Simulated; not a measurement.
**Two runs on Al4CrGa3N8**

System: Al4CrGa3N8 (defect cell, 16 atoms in the cell, total charge +1).
Method of run A: DFT PBE, scalar-relativistic, plane waves, PAW, spin-polarised.

The structure derives from a Materials Project entry. Text and figures count atoms from 1; the logs count them from 0 in places.

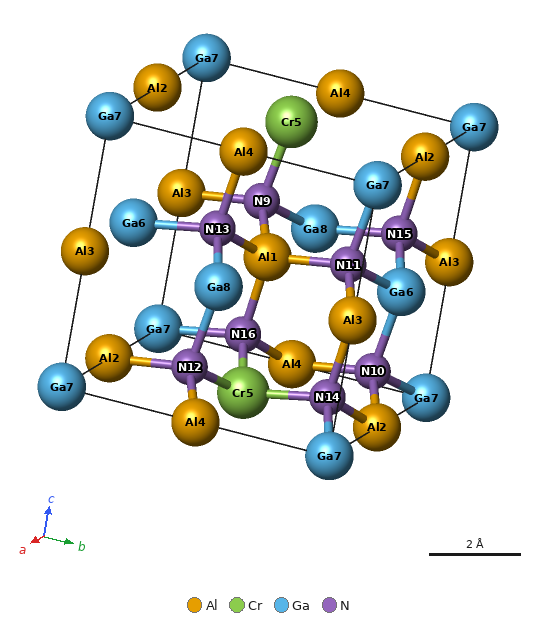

**Figure 1.** The structure as given in the input (ball-and-stick view of the cell of the calculation, seen slightly off an axis; atoms are numbered from 1 in the order of the input). Near neighbours in the crystal (not all of them lie inside the picture): Al has 4 N at 1.91 Å; Cr has 4 N at 1.96 Å; Ga has 4 N at 1.97 to 1.98 Å; N has 2 Al at 1.91 Å, 1 Cr at 1.96 Å and 1 Ga at 1.98 Å; N has 2 Al at 1.91 Å and 2 Ga at 1.97 Å.

The input, run A:
```yaml
crystal:
  lattice:
    - [3.1682734786, 3.1682734786, -4.4631407452]
    - [-3.1682734786, 3.1682734786, 4.4631407452]
    - [3.1682734786, -3.1682734786, 4.4631407452]
  atoms:
    - { symbol: Al, position: [0.5034467714, 0.5017233857, 0.5017233857] }
    - { symbol: Al, position: [0.4965532286, -0.0017233857, -0.0017233857] }
    - { symbol: Al, position: [0.0, -0.0017233857, 0.5017233857] }
    - { symbol: Al, position: [0.0, 0.5017233857, -0.0017233857] }
    - { symbol: Cr, position: [0.5, 0.5, 0.0], spin: 3.0 }
    - { symbol: Ga, position: [0.5, 0.0, 0.5] }
    - { symbol: Ga, position: [0.0, 0.0017395952, 0.0017395952] }
    - { symbol: Ga, position: [0.0, 0.4982604048, 0.4982604048] }
    - { symbol: "N", position: [0.2529545852, 0.3675038282, 0.6204584134] }
    - { symbol: "N", position: [0.2489670738, 0.8704524223, 0.1194194961] }
    - { symbol: "N", position: [0.7510329262, 0.8704524223, 0.6214853485] }
    - { symbol: "N", position: [0.7470454148, 0.3675038282, 0.1145492429] }
    - { symbol: "N", position: [0.7510329262, 0.3805805039, 0.6295475777] }
    - { symbol: "N", position: [0.7470454148, 0.8795415866, 0.1324961718] }
    - { symbol: "N", position: [0.2489670738, 0.8785146515, 0.6295475777] }
    - { symbol: "N", position: [0.2529545852, 0.3854507571, 0.1324961718] }
  host:
    lattice:
      - [3.1682734786, 0.0, 0.0]
      - [0.0, 3.1682734786, 0.0]
      - [0.0, 0.0, 4.4631407452]
    atoms:
      - { symbol: Al, position: [0.5, 0.5, 0.5] }
      - { symbol: Ga, position: [0.0, 0.0, 0.0] }
      - { symbol: "N", position: [0.5, 0.0, 0.7382749166] }
      - { symbol: "N", position: [0.0, 0.5, 0.2617250834] }
total_charge: 1
basis:
  ecutwfc: 420
  xc_grid: 2
kpoints:
  mp_grid: { grid: [3, 3, 3], shift: [0.0, 0.0, 0.0] }
hamiltonian:
  xc: pbe
scf:
  occupations: { method: gaussian, width: 0.01 }
output:
  forces: true
  stress: false
  eigenvalues: true
  populations: true
  charged_corrections:
    defect_position: [0.5, 0.5, 0.0]
    epsilon: [[9.6244, 0.0, 0.0], [0.0, 9.6244, 0.0], [0.0, 0.0, 9.6691]]
  write_density: true
  write_potential: true
  elf: true
  volumetric_format: npy
magnetization:
  spin_polarized: true
relax:
  adjacent_minimum: "off"
  f_tol: 0.025
  max_steps: 45
```

Launched with:
```bash
dft run input.yaml --threads 4 --pin off --max-ram 10240MiB --backend cpu --events-out ev --progress --plain --runs-dir out
```

Hardware: 4 threads of Arm Neoverse V1, 24 GiB of memory available, shared host.

Output, shortened to warnings, some set-up lines, iterations and results (run A):
```
Basis set: ecut = 420 eV, 3495 PW (Γ), exchange–correlation on 90×90×90 points (8 copies of the dense FFT grid, shifted against one another)
Symmetry: 8 space group operations
k-points: 6 of 27 (time reversal used)
Initial density: superposition of atomic densities (chi_scale 0.1, normalization cell, long waves kept (reshape's long-wave potential 0.04 eV rms))
[...]
SCF iter   1: F=—  HF=-19980.557699 eV  |F-HF|=—  |Δ(HF+E_count)|=         —  Δρ=6.67e-2 (↑6.55e-2 ↓6.67e-2)  dr2=3.00e1  dr2_m=2.65e-1  M=2.000 μB ∫|m|=2.673 μB  β_m=0.30  …
SCF iter   2: F=—  HF=-19974.230358 eV  |F-HF|=—  |Δ(HF+E_count)|=    6.33e0  Δρ=3.66e-2 (↑3.62e-2 ↓3.66e-2)  dr2=8.46e0  dr2_m=1.27e-1  M=2.000 μB ∫|m|=2.681 μB  β_m=0.45  …
SCF iter   3: F=—  HF=-19971.853042 eV  |F-HF|=—  |Δ(HF+E_count)|=    2.38e0  Δρ=1.45e-2 (↑1.45e-2 ↓1.29e-2)  dr2=8.73e-1  dr2_m=3.39e-2  M=2.000 μB ∫|m|=2.590 μB  β_m=0.60  …
SCF iter   4: F=—  HF=-19971.740324 eV  |F-HF|=—  |Δ(HF+E_count)|=   1.13e-1  Δρ=5.66e-3 (↑4.66e-3 ↓5.66e-3)  dr2=1.68e-1  dr2_m=1.90e-3  M=2.000 μB ∫|m|=2.528 μB  β_m=0.57  …
SCF iter   5: F=—  HF=-19971.743497 eV  |F-HF|=—  |Δ(HF+E_count)|=         —  Δρ=3.10e-3 (↑3.10e-3 ↓2.17e-3)  dr2=1.32e-2  dr2_m=6.80e-3  M=2.000 μB ∫|m|=2.438 μB  β_m=0.57  …
[... 38 lines ...]
SCF iter   4: F=—  HF=-19971.996618 eV  |F-HF|=—  |Δ(HF+E_count)|=   2.95e-7  Δρ=3.62e-6 (↑2.73e-6 ↓3.62e-6)  dr2=1.31e-7  dr2_m=7.98e-10  M=2.000 μB ∫|m|=2.302 μB  β_m=0.81  …
SCF iter   5: F=—  HF=-19971.996618 eV  |F-HF|=—  |Δ(HF+E_count)|=   1.26e-7  Δρ=1.72e-6 (↑1.37e-6 ↓1.72e-6)  dr2=2.51e-8  dr2_m=1.53e-10  M=2.000 μB ∫|m|=2.302 μB  β_m=0.84  …
SCF iter   6: F=-19971.996618 eV  HF=-19971.996618 eV  |F-HF|=6.70e-9  |Δ(HF+E_count)|=   4.90e-9  Δρ=8.87e-7 (↑8.74e-7 ↓8.87e-7)  dr2=5.39e-9  dr2_m=2.69e-10  M=2.000 μB …
SCF 5 converged in 6 iterations: F = -19971.996618 eV  dr2 = 5.39e-9
relax step   5: F+E_penalty+E_count = -19971.99661830 eV  Δ(F+E_penalty+E_count) = -6.379e-5 eV  max|allowed force component| = 1.014e-2 eV/Å  Δτ_max = 0.0013 Å  (6 SCF …
SCF converged after 6 iterations
Magnetization: 2.0000 μB (53.0000 up, 51.0000 down)
Absolute magnetization: 2.3030 μB (∫|ρ↑−ρ↓|, with the PAW one-centre terms)
Spin contamination: 0.0302 ħ² per cell (⟨S²⟩ above its minimum at these occupations)
Per-site moments (μB) at R_I (Å): [(0.004102285033624233, 0.7795680396226401), (0.004102285033624478, 0.7795680396226404), (0.0041022850336242984, 0.7795680396226405), (0.004102285033624247, 0.7795680396226403), (1.5895943974274358, 0.785805498907887), (5.0566861325635005e-5, 0.8096745808597876), …
Free energy (F): -19971.996618 eV
Harris-Foulkes:  -19971.996618 eV  (|F-HF|=6.70e-9)
Internal energy: -19971.996618 eV  (E = F + TS)
E sigma→0 (E₀):  -19971.996618 eV
Fermi energy:    9.694486 eV
--- Per-component energies (eV) ---
  E_band       = -268.369673
  E_kinetic    = 1823.223131
  E_local      = -9895.580312  (includes V_loc(G=0)·N_el)
  E_nonlocal   = 1766.089580
  E_hartree    = 4384.278312
  E_xc         = -978.545013
  E_vxc        = -1069.192964  (∫ρ·V_xc dr)
  E_paw        = -10061.888263  (= ΣΔE_a)
  E_vpaw       = -1661.465744  (= ΣTr[D̂ρ^β])
  E_aug_tail   = 0.001012  (compensation charges beyond the density's cutoff)
  E_ewald      = -7009.575064
  E_smearing   = -0.000000  (= −TS)
  E_closure    = -0.000000  (closes the sum)
  E_deformation_potential = 17.335148  (in the stress; not in F)
  Σ components = -19971.996618   (vs F -19971.996618, Δ=0.00e0)
--- Forces (eV/Å), atoms counted from 1 ---
  atom   1  Al     0.00264426     0.00264426    -0.00000000
  atom   2  Al    -0.00264426    -0.00264426    -0.00000000
  atom   3  Al     0.00264426    -0.00264426     0.00000000
  atom   4  Al    -0.00264426     0.00264426     0.00000000
  atom   5  Cr     0.00000000     0.00000000     0.00000000
  atom   6  Ga     0.00000000     0.00000000     0.00000000
  atom   7  Ga     0.00000000     0.00000000     0.01014349
  atom   8  Ga     0.00000000     0.00000000    -0.01014349
  atom   9  N     -0.00089183     0.00000000     0.00599785
  atom  10  N      0.00270501     0.00000000    -0.00389676
  atom  11  N     -0.00270501    -0.00000000    -0.00389676
  atom  12  N      0.00089183     0.00000000     0.00599785
  atom  13  N     -0.00000000    -0.00270501     0.00389676
[...]
```

For run B the input was changed thus:
```diff
-    - { symbol: Cr, position: [0.5, 0.5, 0.0], spin: 3.0 }
+    - { symbol: Cr, position: [0.5, 0.5, 0.0], spin: 1.0 }
-total_charge: 1
```

Predict how the results change.

The total energies belong to different systems, so their difference says nothing on which is more stable or more accurate. The gap on the mesh goes from 0.85 to 0.08 eV. The net moment of the cell goes from 2.00 to 3.00 μB. A charged cell is computed with a uniform neutralising background, so its energy and pressure depend on the cell and aren't those of a real crystal. The SCF takes 17 iterations over all geometry steps against 38. On the same kind of shared host run B took about 0.43 times as long.

Output, shortened to warnings, some set-up lines, iterations and results (run B):
```
Basis set: ecut = 420 eV, 3495 PW (Γ), exchange–correlation on 90×90×90 points (8 copies of the dense FFT grid, shifted against one another)
Symmetry: 8 space group operations
k-points: 6 of 27 (time reversal used)
Initial density: superposition of atomic densities (chi_scale 0.1, normalization cell, long waves kept (reshape's long-wave potential 0.04 eV rms))
[...]
SCF iter   1: F=—  HF=-19968.060878 eV  |F-HF|=—  |Δ(HF+E_count)|=         —  Δρ=5.97e-2 (↑5.97e-2 ↓5.87e-2)  dr2=2.57e1  dr2_m=2.42e-1  M=1.431 μB ∫|m|=1.442 μB  β_m=0.30  …
SCF iter   2: F=—  HF=-19963.387857 eV  |F-HF|=—  |Δ(HF+E_count)|=    4.67e0  Δρ=3.75e-2 (↑3.75e-2 ↓3.57e-2)  dr2=8.86e0  dr2_m=2.78e-1  M=1.683 μB ∫|m|=1.691 μB  β_m=0.50  …
SCF iter   3: F=—  HF=-19961.217090 eV  |F-HF|=—  |Δ(HF+E_count)|=    2.17e0  Δρ=1.62e-2 (↑1.58e-2 ↓1.62e-2)  dr2=7.31e-1  dr2_m=1.87e-1  M=2.111 μB ∫|m|=2.134 μB  β_m=0.75  …
SCF iter   4: F=—  HF=-19961.399300 eV  |F-HF|=—  |Δ(HF+E_count)|=   1.82e-1  Δρ=1.84e-2 (↑1.84e-2 ↓1.14e-2)  dr2=1.57e-1  dr2_m=3.37e-1  M=2.997 μB ∫|m|=3.029 μB  β_m=0.87  …
SCF iter   5: F=—  HF=-19961.702034 eV  |F-HF|=—  |Δ(HF+E_count)|=         —  Δρ=4.80e-3 (↑3.71e-3 ↓4.80e-3)  dr2=2.46e-2  dr2_m=2.40e-2  M=3.000 μB ∫|m|=3.205 μB  β_m=0.87  …
[... 11 lines ...]
SCF iter   4: F=—  HF=-19961.708573 eV  |F-HF|=—  |Δ(HF+E_count)|=   3.61e-8  Δρ=3.10e-6 (↑3.10e-6 ↓2.09e-6)  dr2=3.30e-8  dr2_m=3.35e-9  M=3.000 μB ∫|m|=3.298 μB  β_m=0.74  …
SCF iter   5: F=—  HF=-19961.708573 eV  |F-HF|=—  |Δ(HF+E_count)|=   1.57e-8  Δρ=3.68e-6 (↑3.68e-6 ↓2.72e-6)  dr2=1.11e-7  dr2_m=7.62e-10  M=3.000 μB ∫|m|=3.298 μB  β_m=0.75  …
SCF iter   6: F=-19961.708573 eV  HF=-19961.708573 eV  |F-HF|=2.98e-9  |Δ(HF+E_count)|=   1.31e-8  Δρ=8.20e-7 (↑8.20e-7 ↓4.86e-7)  dr2=3.47e-9  dr2_m=6.35e-11  M=3.000 μB …
SCF 2 converged in 6 iterations: F = -19961.708573 eV  dr2 = 3.47e-9
relax step   2: F+E_penalty+E_count = -19961.70857282 eV  Δ(F+E_penalty+E_count) = -4.255e-6 eV  max|allowed force component| = 1.891e-2 eV/Å  Δτ_max = 0.0000 Å  (6 SCF …
SCF converged after 6 iterations
Magnetization: 3.0000 μB (54.0000 up, 51.0000 down)
Absolute magnetization: 3.2990 μB (∫|ρ↑−ρ↓|, with the PAW one-centre terms)
Spin contamination: 0.0543 ħ² per cell (⟨S²⟩ above its minimum at these occupations)
Per-site moments (μB) at R_I (Å): [(0.005871710875686125, 0.7860335935480589), (0.005871710875686073, 0.786033593548059), (0.005871710875686194, 0.7860335935480592), (0.005871710875686137, 0.7860335935480592), (2.2302105938089687, 0.80930971262434), (0.0008854848679310037, 0.8112187076159705), …
Free energy (F): -19961.708573 eV
Harris-Foulkes:  -19961.708573 eV  (|F-HF|=2.98e-9)
Internal energy: -19961.708573 eV  (E = F + TS)
E sigma→0 (E₀):  -19961.708573 eV
Fermi energy:    10.560866 eV
--- Per-component energies (eV) ---
  E_band       = -250.331296
  E_kinetic    = 1841.624720
  E_local      = -9830.343695  (includes V_loc(G=0)·N_el)
  E_nonlocal   = 1772.055057
  E_hartree    = 4357.321353
  E_xc         = -989.036850
  E_vxc        = -1082.849950  (∫ρ·V_xc dr)
  E_paw        = -10065.185485  (= ΣΔE_a)
  E_vpaw       = -1665.458698  (= ΣTr[D̂ρ^β])
  E_aug_tail   = 0.001086  (compensation charges beyond the density's cutoff)
  E_ewald      = -7048.144759
  E_smearing   = -0.000000  (= −TS)
  E_closure    = -0.000000  (closes the sum)
  Σ components = -19961.708573   (vs F -19961.708573, Δ=0.00e0)
--- Forces (eV/Å), atoms counted from 1 ---
  atom   1  Al    -0.00933589    -0.00933589     0.00000000
  atom   2  Al     0.00933589     0.00933589     0.00000000
  atom   3  Al    -0.00933589     0.00933589    -0.00000000
  atom   4  Al     0.00933589    -0.00933589     0.00000000
  atom   5  Cr    -0.00000000    -0.00000000     0.00000000
  atom   6  Ga     0.00000000    -0.00000000     0.00000000
  atom   7  Ga     0.00000000     0.00000000    -0.01885617
  atom   8  Ga     0.00000000    -0.00000000     0.01885617
  atom   9  N     -0.00471126     0.00000000    -0.01891417
  atom  10  N      0.00438524     0.00000000     0.01579622
  atom  11  N     -0.00438524     0.00000000     0.01579622
  atom  12  N      0.00471126    -0.00000000    -0.01891417
  atom  13  N     -0.00000000    -0.00438524    -0.01579622
  atom  14  N     -0.00000000     0.00471126     0.01891417
[...]
```

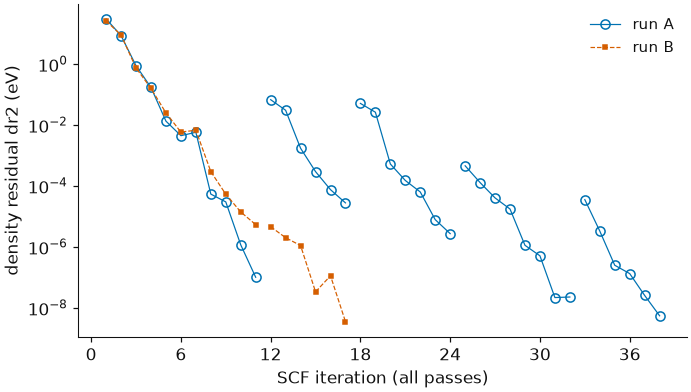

**Figure 2.** Convergence of the two runs: density residual dr2 against the SCF iteration. A break in a curve parts two SCF passes. Run A takes 38 iterations in all, and run B takes 17.

The two runs side by side:

| quantity | run A | run B |
| --- | --- | --- |
| outcome | converged | converged |
| free energy per atom (eV) | −1248.2498 | −1247.6068 |
| gap on the mesh (eV) | 0.85 | 0.08 |
| net moment of the cell (μB) | 2.00 | 3.00 |
| absolute moment of the cell (μB) | 2.30 | 3.30 |
| largest force (eV/Å) | 0.010 | 0.019 |
| SCF iterations | 38 | 17 |
| irreducible k-points | 6 | 6 |
| wall time (shared host) | 35 s | 15 s |

For both runs: Semilocal DFT without U tends to delocalise the d electrons of such compounds and to underestimate the gap.
